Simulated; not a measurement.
Start from this file.

```cif
data_structure
_symmetry_space_group_name_H-M 'P 1'
_symmetry_Int_Tables_number 1
_cell_length_a 3.4565
_cell_length_b 3.4565
_cell_length_c 18.5823
_cell_angle_alpha 90.000
_cell_angle_beta 90.000
_cell_angle_gamma 120.000
_cell_volume 192.27
loop_
_atom_site_label
_atom_site_type_symbol
_atom_site_fract_x
_atom_site_fract_y
_atom_site_fract_z
_atom_site_occupancy
K1 K 0.00000 0.00000 0.00000 1
Y1 Y 0.66667 0.33333 0.83333 1
O1 O 0.33333 0.66667 0.89539 1
O2 O 0.00000 0.00000 0.77127 1
K2 K 0.66667 0.33333 0.33333 1
Y2 Y 0.33333 0.66667 0.16667 1
O3 O 0.00000 0.00000 0.22873 1
O4 O 0.66667 0.33333 0.10461 1
K3 K 0.33333 0.66667 0.66667 1
Y3 Y 0.00000 0.00000 0.50000 1
O5 O 0.66667 0.33333 0.56206 1
O6 O 0.33333 0.66667 0.43794 1
```

Before looking at a picture, describe the arrangement of atoms.

The solid is KYO$_{2}$. The structure has R-3m (No. 166) symmetry and a rhombohedral (trigonal R) lattice. The structure is of the kind named α-NaFeO₂ type. The cell has 12 atoms, namely 3 K, 3 Y, 6 O. Each K atom is coordinated by six O in a distorted octahedral arrangement at 2.79 Å. The coordination shell of Y holds six O in a distorted octahedral arrangement at 2.30 Å. O bonds to three K and three Y in a distorted octahedral arrangement (2.79 Å to K, 2.30 Å to Y). With all bonds counted the structure is a three-dimensional framework. Leaving out the bonds to K, what remains is YO2 layers parallel to (001).

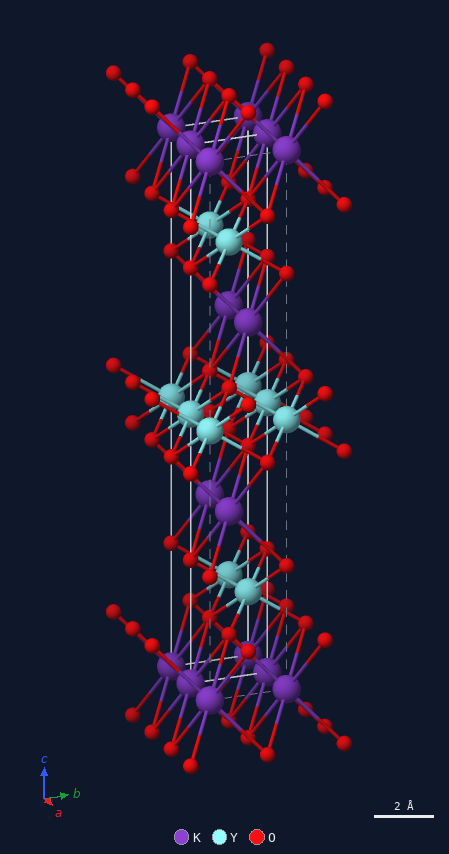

Ball-and-stick representation of a periodic structure, projected slightly off an axis. Shown are 2×1×1 repeats of the conventional unit cell, one of them outlined in solid lines. Some neighbours outside the box are added.

Starting structure: a structure listed in the Materials Project. Earlier steps of the study may have refined or changed the cell and positions. It was the input of a calculation with the program.

At this level of theory the cell isn't at rest (stretched, at -5 GPa), so its distances can differ from those at equilibrium, the more so the softer the solid.

Run time: the LDA single point behind this (4 atoms in its input) needed 4.9 s of wall time on one thread (processor not recorded). The program was a development build.
